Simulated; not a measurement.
**ReSi$_{10}$W$_{4}$ (cell with a defect): density, localisation and related maps**

```cif
data_structure
_symmetry_space_group_name_H-M 'P 1'
_symmetry_Int_Tables_number 1
_cell_length_a 6.4450
_cell_length_b 6.4450
_cell_length_c 6.4450
_cell_angle_alpha 104.777
_cell_angle_beta 111.868
_cell_angle_gamma 111.868
_cell_volume 205.06
loop_
_atom_site_label
_atom_site_type_symbol
_atom_site_fract_x
_atom_site_fract_y
_atom_site_fract_z
_atom_site_occupancy
Si1 Si 0.39966 0.13396 0.93418 1
Si2 Si 0.20034 0.73452 0.13429 1
Si3 Si 0.00023 0.33418 0.33452 1
Si4 Si 0.59977 0.53429 0.73396 1
Si5 Si 0.80000 0.93411 0.53411 1
Si6 Si 0.80000 0.26589 0.86589 1
Si7 Si 0.59977 0.86582 0.06548 1
Si8 Si 0.39966 0.46548 0.26571 1
Si9 Si 0.00023 0.66571 0.66604 1
Si10 Si 0.20034 0.06604 0.46582 1
Re1 Re 0.80000 0.60000 0.20000 1
W1 W 0.60179 0.20119 0.40060 1
W2 W 0.39940 0.80060 0.59881 1
W3 W 0.99821 0.99881 0.99940 1
W4 W 0.20060 0.39940 0.80119 1
```

Computed without spin polarisation.

All numbers below come from DFT PBE, scalar-relativistic, plane waves, PAW.

The density is the valence pseudo-density of a PAW calculation; it isn't the true density close to the nuclei.

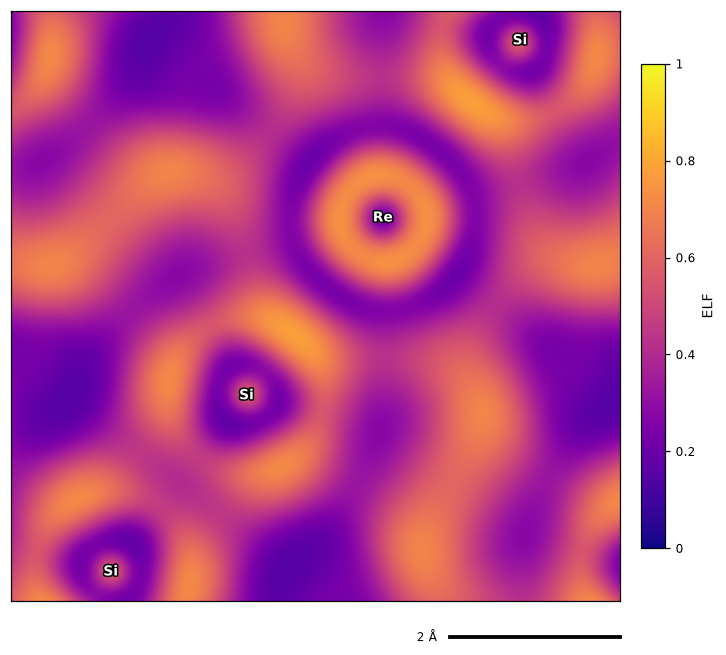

Figure 1. ELF on the (100) plane of the calculation cell.

Q: Interpret the plot.

A:
- The section cuts through Si and Re sites.
- Re–Si (2.63 Å): the ELF peaks at about 0.80 in the valence shell of Si, 0.9 Å from its nucleus, and is about 0.45 at the midpoint.
- The features right at Re lie inside the PAW spheres, where the map follows smoothed inner orbitals and isn't to be read closely.

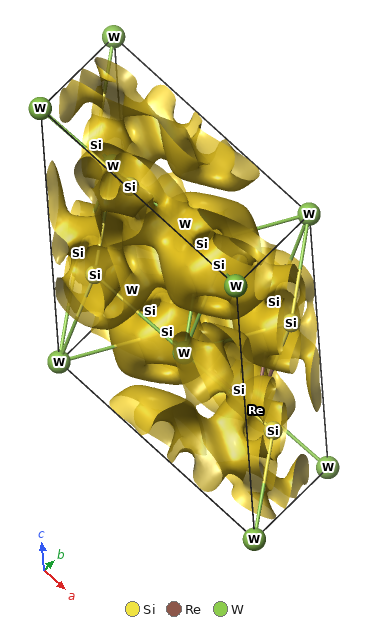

Figure 2. Isosurface of the ELF at 0.55 (yellow), seen slightly off an axis. Only the valence region is drawn (cores and ρ < 0.01 e/Å³ removed). Sticks mark near contacts.

Q: What do the ELF domains correspond to?

A: The surface consists of sheets that run through the cell in two directions, counted in one cell of 15 atoms. Any copies at cell faces, edges or corners count once. Profiles from the grid: Si–W (2.62 Å): the ELF peaks at about 0.75 in the valence shell of Si, 0.9 Å from its nucleus, and is about 0.50 at the midpoint.

Q: Does the calculation give a band gap?

A: It has no gap at the Fermi level in this calculation.

Run time: the PBE relaxation behind this (15 atoms in its input) took 15 s of wall time on 4 threads of virtual AMD Turin (Zen 5), with a peak memory of 0.88 GiB. Launch command: `dft run input.yaml --threads 4 --pin off --max-ram 10240MiB --backend cpu --events-out ev --progress --plain --runs-dir out`. The host was shared, and the program was a development build.
